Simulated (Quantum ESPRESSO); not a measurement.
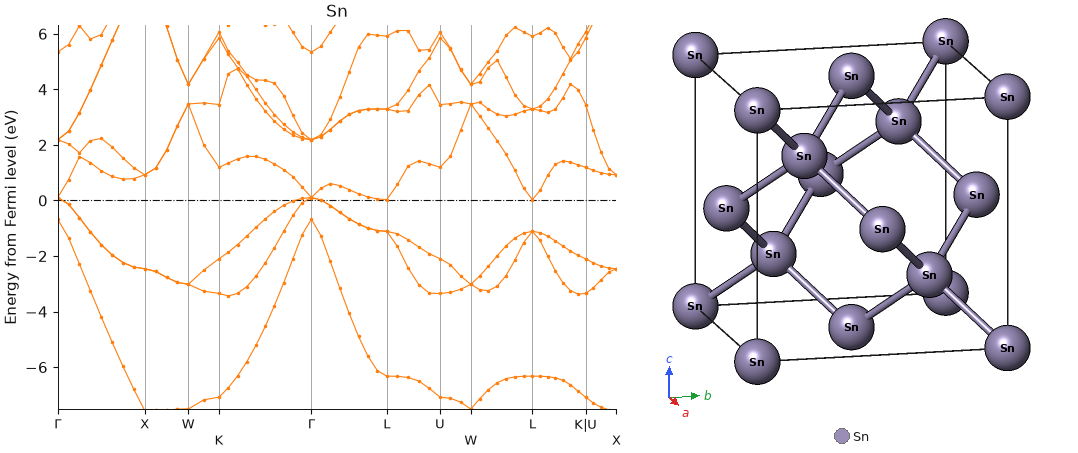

Band structure, beside the structure. Energies are counted from the Fermi level. The path has few k points, so lines between them are rough.

System: diamond-type Sn, space group Fd-3m, 2 atoms in the primitive cell.

```cif
data_structure
_symmetry_space_group_name_H-M 'P 1'
_symmetry_Int_Tables_number 1
_cell_length_a 4.5726
_cell_length_b 4.5726
_cell_length_c 4.5726
_cell_angle_alpha 60.000
_cell_angle_beta 60.000
_cell_angle_gamma 60.000
_cell_volume 67.61
loop_
_atom_site_label
_atom_site_type_symbol
_atom_site_fract_x
_atom_site_fract_y
_atom_site_fract_z
_atom_site_occupancy
Sn1 Sn 0.75000 0.75000 0.75000 1
Sn2 Sn 0.50000 0.50000 0.50000 1
```

Quantum ESPRESSO; vdW-DF, PseudoDojo 0.4.1 SR PBE standard, no spin polarisation, no spin-orbit coupling, 7×7×7 k mesh, 980 eV cutoff, Fermi-Dirac smearing of 0.05 eV.

**Does this material conduct, going by its bands?**

A metal: bands cross the Fermi level along this path.

**Which levels at U lie nearest to the Fermi level?**

At U the nearest levels lie 2.10 eV below and 1.19 eV above the Fermi level.

The potentials were made for another functional. Spin-orbit coupling is left out, which matters for Sn. The bands overlap only a little at an even electron count, and semilocal functionals can close small gaps, so the real material need not be a metal. The cell is at 6 GPa in this functional. This isn't the form of Sn at room conditions, which is tetragonal (white tin). Bands are joined in order of energy, so crossings between the computed points show as kinks or gaps.

Cost: the vdW-DF band structure behind this (2 atoms in its input) took 5.5 min (wall time) on one thread of AMD EPYC 7B13 (Zen 3). The host was shared, so the time is rough. Quantum ESPRESSO was version 7.5.
